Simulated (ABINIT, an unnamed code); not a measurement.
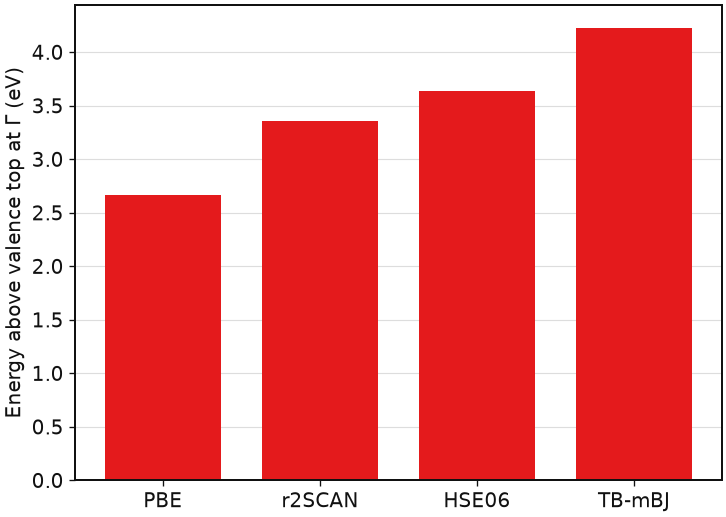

Lowest conduction level at Γ, counted from the valence-band top at Γ, by several methods on one cell of wurtzite MgSe, space group P6_3mc, 4 atoms in the cell; a = 4.221 Å, c = 6.817 Å (hexagonal axes). All runs are without spin-orbit coupling and carry no moments.

| method | program | Γ (eV) |
| --- | --- | --- |
| PBE | unnamed code | 2.67 |
| r2SCAN | unnamed code | 3.36 |
| HSE06 | unnamed code | 3.64 |
| TB-mBJ | ABINIT | 4.23 |

### One method is left out: PBE0. Predict its row. It was run as: PBE0, unnamed-code PAW, 6×6×4 k mesh, 420 eV cutoff, Fermi-Dirac smearing of 0.05 eV (unnamed code).

PBE0 keeps the long-range exact exchange that HSE06 screens off, so it lies above HSE06, here by 0.65 eV at Γ. PBE0 gives 4.29 eV at Γ, which is +1.62 eV from PBE at Γ.

### How do the methods rank at Γ?

From low to high: PBE 2.67, r2SCAN 3.36, HSE06 3.64, TB-mBJ 4.23, PBE0 4.29 eV. Too close to rank are TB-mBJ against PBE0 (different programs, potentials, meshes and cutoffs).

Settings. PBE: unnamed-code PAW, 7×7×4 k mesh, 420 eV cutoff, Fermi-Dirac smearing of 0.05 eV (unnamed code). r2SCAN: unnamed-code PAW, 7×7×4 k mesh, 500 eV cutoff, Fermi-Dirac smearing of 0.05 eV (unnamed code). HSE06: unnamed-code PAW, 6×6×4 k mesh, 420 eV cutoff, Fermi-Dirac smearing of 0.05 eV (unnamed code). TB-mBJ: JTH PAW LDA v2.0, 6×6×3 k mesh, 626 eV cutoff, Fermi-Dirac smearing of 0.05 eV (ABINIT).

These are five of the 7 methods that were run on this cell. The runs come from different programs and meshes, which adds differences of its own. Spin-orbit coupling is left out, which matters for Se. The usual form of MgSe is rocksalt. r2SCAN, HSE06, TB-mBJ and PBE0: the PAW data sets were made with another functional. LDA, GGA and most meta-GGA functionals understate gaps. TB-mBJ: the constant c of TB-mBJ comes from the pseudo density here, which moves gaps by up to 0.3 eV between sets of potentials.

Wall times with 4 atoms in the input: PBE single point in the unnamed code, 2.7 s on 2 threads; r2SCAN band structure in the unnamed code, 51 s on one thread; PBE0 band structure in the unnamed code, 79 s on one NVIDIA H100 GPU, with 2 threads; HSE06 band structure in the unnamed code, 82 s on one NVIDIA H100 GPU, with 2 threads. They ran on 1 to 2 threads of various AMD EPYC, Arm Neoverse and Intel Xeon processors, plus one NVIDIA H100 GPU for 2 of the runs. Each time covers all that its run computed. The hosts were shared, so the times are rough. The unnamed code was a development build.
